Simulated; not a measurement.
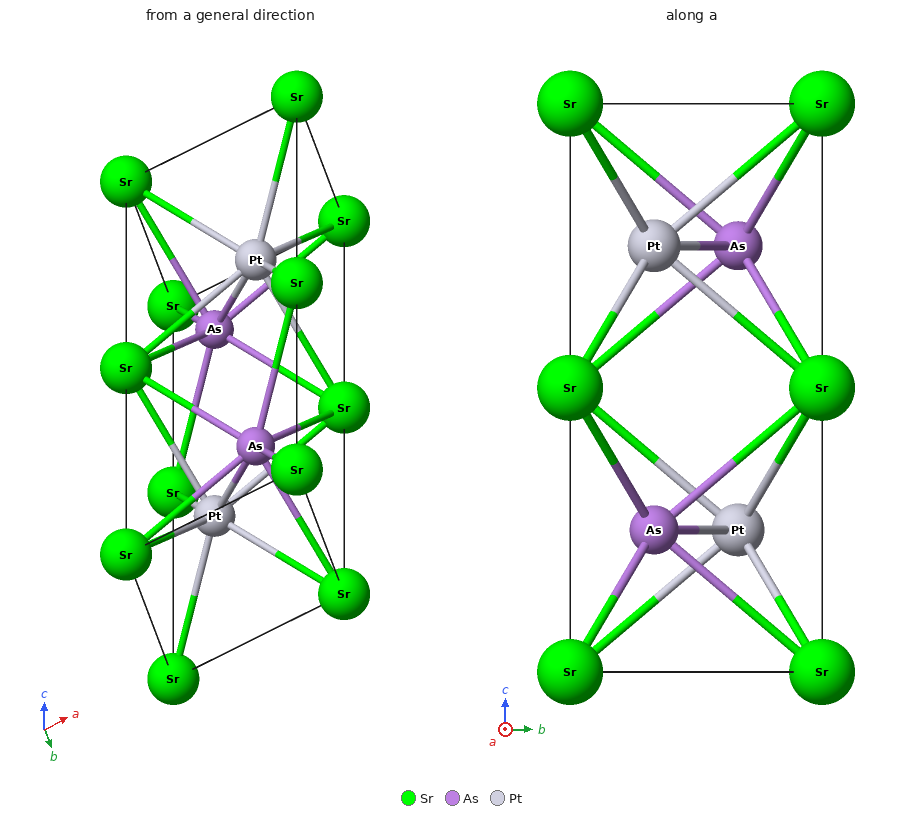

A ball-and-stick picture of a crystal structure, seen from a general direction and along the a axis. The lines enclose the conventional unit cell; boundary atoms appear with their images.

**Work out the formula from the picture.**

SrAsPt. The cell holds 2 Sr, 2 As, 2 Pt, counting shared atoms by their share.

**Identify the space group.**

P6_3/mmc (No. 194), with Sr on 2a, As on 2d and Pt on 2c.

**Which textbook structure type do you recognise?**

ZrBeSi type.

The initial geometry was a structure listed in the Materials Project. It was relaxed at fixed volume with DFT PBEsol, scalar-relativistic, plane waves, PAW.

At this level of theory the run's own cell isn't at rest (compressed, at 12 GPa), so its distances can differ from those at equilibrium, the more so the softer the solid.

The PBEsol fixed-volume relaxation behind this (6 atoms in its input) took 23 s of wall time on 2 threads of Intel Xeon 6975P-C (Granite Rapids), with a peak memory of 0.66 GiB. The host was shared with other jobs. The program was a development build.
